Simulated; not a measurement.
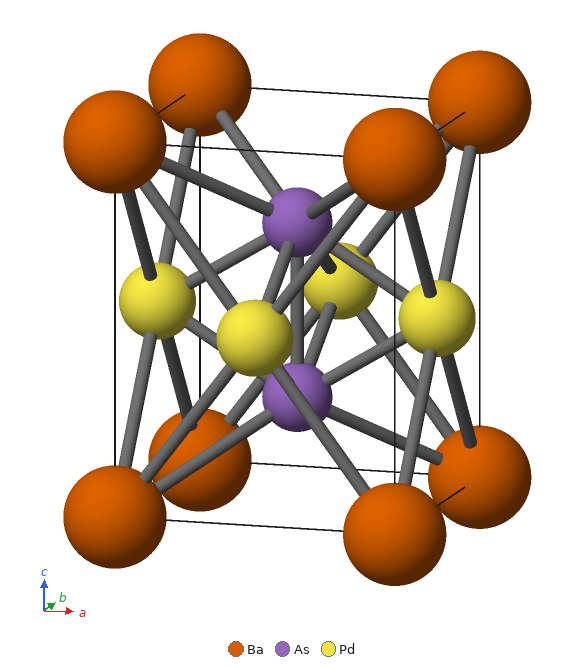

Drawn in the ball-and-stick manner and seen slightly off an axis. The conventional unit cell is outlined; an atom on or near a face, edge or corner is repeated at each equivalent position.

BaAs2Pd2, space group P4/mmm (No. 123), a = 4.411 Å, b = 4.411 Å, c = 5.779 Å, α = 90.00°, β = 90.00°, γ = 90.00°. Origin of the cell: a structure listed in the Materials Project. Earlier steps of the study may have refined or changed the cell and positions. It went into a calculation with the program.

This one geometry was computed with an electronic-structure code (DFT, plane waves, PAW) at four levels of theory: r2SCAN, LDA, PBE and PBE with spin-orbit coupling.

**Which level gives the highest pressure at this volume, and what does that say about its equilibrium volume?**

Highest: PBE (0.0 GPa) and PBE with spin-orbit coupling (0.0 GPa), which points to the largest equilibrium volume. Lowest, with the smallest volume: LDA (-6.6 GPa). Levels within 0.5 GPa of each other can't be told apart.

**How does the band gap change with the level of theory?**

All levels give a metal.

**Collect the results in a table.**

| level | cutoff (eV) | k-mesh of the run's cell | gap (eV) | pressure (GPa) |
| --- | --- | --- | --- | --- |
| r2SCAN | 500 | 8×8×6 | metal | -1.5 |
| LDA | 420 | 8×8×6 | metal | -6.6 |
| PBE | 420 | 8×8×6 | metal | 0.0 |
| PBE with spin-orbit coupling | 420 | 8×8×6 | metal | 0.0 |

Gaps are taken on the k-mesh, the band path or extra points of each run.

Wall times with 5 atoms in the input: PBE single point, 50 s on 2 threads; LDA single point, 1.8 min on one thread; r2SCAN single point, 2.8 min on one thread; PBE single point with spin-orbit coupling, 5 min on one thread. They ran on Arm Neoverse V1 (where recorded). The times give a sense of scale, and aren't a controlled comparison. Some hosts were shared, so the times are rough. The program was a development build.
